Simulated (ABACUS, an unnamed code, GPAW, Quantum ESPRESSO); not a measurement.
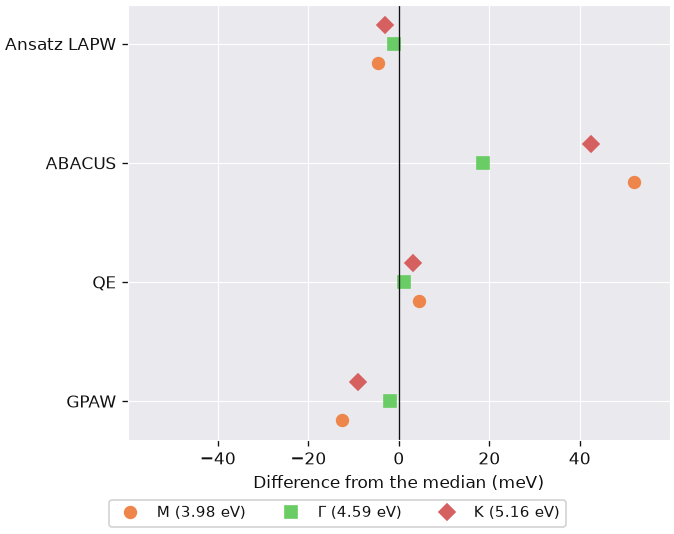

Lowest conduction level at each named k point, counted from the valence-band top at Γ, for C, space group P1 (No. 1), 12 atoms in the cell, atoms moved at random, drawn with an rms of 0.05 Å; a = 2.52 Å, b = 2.52 Å, c = 12.36 Å, α = 90.00°, β = 90.00°, γ = 120.00°. Four programs ran PBE (no spin polarisation, no spin-orbit coupling) on the same cell and 12×12×3 k mesh. The plot shows each result less the median of the plane-wave and all-electron runs, which the legend gives. In reduced coordinates of the cell that was run, M is (0.5, 0, 0) and K is (0.333, 0.333, 0). The cell is at 4 GPa in ABACUS. The smallest gap over all k points computed is less than these values: 3.94 eV in ABACUS, from the valence top at Γ to the conduction bottom at a point off the named ones.

Q: How well do the programs agree?

A: The plane-wave and all-electron programs (ABACUS, Quantum ESPRESSO, unnamed-code LAPW and GPAW) agree within 65 meV at these points.

| program | kind | valence electrons | M (eV) | Γ (eV) | K (eV) |
| --- | --- | --- | --- | --- | --- |
| GPAW | plane waves | 48 | 3.963 | 4.585 | 5.152 |
| Quantum ESPRESSO | plane waves | 48 | 3.980 | 4.588 | 5.164 |
| ABACUS | plane waves | 48 | 4.027 | 4.605 | 5.203 |
| unnamed-code LAPW | all-electron | – | 3.971 | 4.586 | 5.158 |

Settings. GPAW PAW data sets (gpaw-data 1.2.1), 800 eV cutoff, Fermi-Dirac smearing of 0.05 eV (GPAW 26.7.0). SSSP 1.3 efficiency PBE, 748 eV cutoff, Fermi-Dirac smearing of 0.05 eV (Quantum ESPRESSO 7.5). PseudoDojo NC SR 0.4.1 PBE standard, 1116 eV cutoff, Fermi-Dirac smearing of 0.05 eV (ABACUS). all-electron LAPW, Fermi-Dirac smearing of 0.05 eV (unnamed code).

LDA, GGA and most meta-GGA functionals understate gaps. This is a hexagonal form of diamond, not graphite.

Wall times with 12 atoms in the input: PBE single point in the unnamed code, 3.1 min on 8 threads. The hosts were shared, so the times are rough. The unnamed code was a development build.
